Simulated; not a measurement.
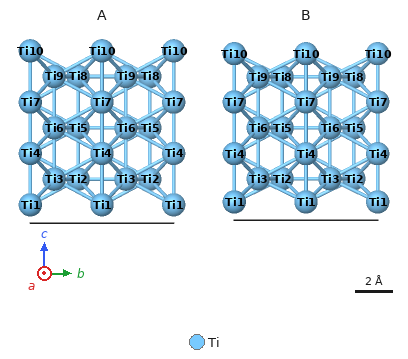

Two geometries of a slab of composition Ti (cut from the P6/mmm phase), drawn at one scale. One is the start of a relaxation, the other its converged end. Style: ball-and-stick. Shown: the 2 × 2 repeat of the cell, outlined in the plane, without the vacuum, along the a axis.

These are results of DFT PBEsol, scalar-relativistic, plane waves, PAW, not measurements. (plane-wave cutoff 420 eV; k-point mesh 9 × 9 × 1; occupations gaussian; smearing width 0.1 eV; no spin polarisation; dipole correction; atoms relaxed in a fixed cell; force threshold 0.02 eV/Å; at most 60 steps)

Q: Which one is relaxed?

A: Structure B is the relaxed one. Case: (0 0 1) slab, atoms relaxed. The slab is the (0 0 1) face of Ti. The largest moves relative to the structure's centre, 0.16 Å, are those of Ti1 and Ti10. Ti10 goes along the normal (−c). The cell doesn't change. Among the contacts that change: Ti1–Ti4 2.799 → 2.627 Å, Ti1–Ti2 2.959 → 2.898 Å, Ti4–Ti7 2.799 → 2.827 Å, Ti2–Ti5 2.799 → 2.775 Å. After 3 geometry steps the energy has fallen by 0.193 eV per cell of the calculation. The largest force component goes from 1.2 to 0.0043 eV/Å.

The PBEsol relaxation behind this (10 atoms in its input) needed 2.4 min of wall time on one thread (processor not recorded). Launch command: `dft run input.yaml --threads 1 --pin off --max-ram 3072MiB --backend cpu --events-out ev --progress --plain --runs-dir out`. The program was a development build.
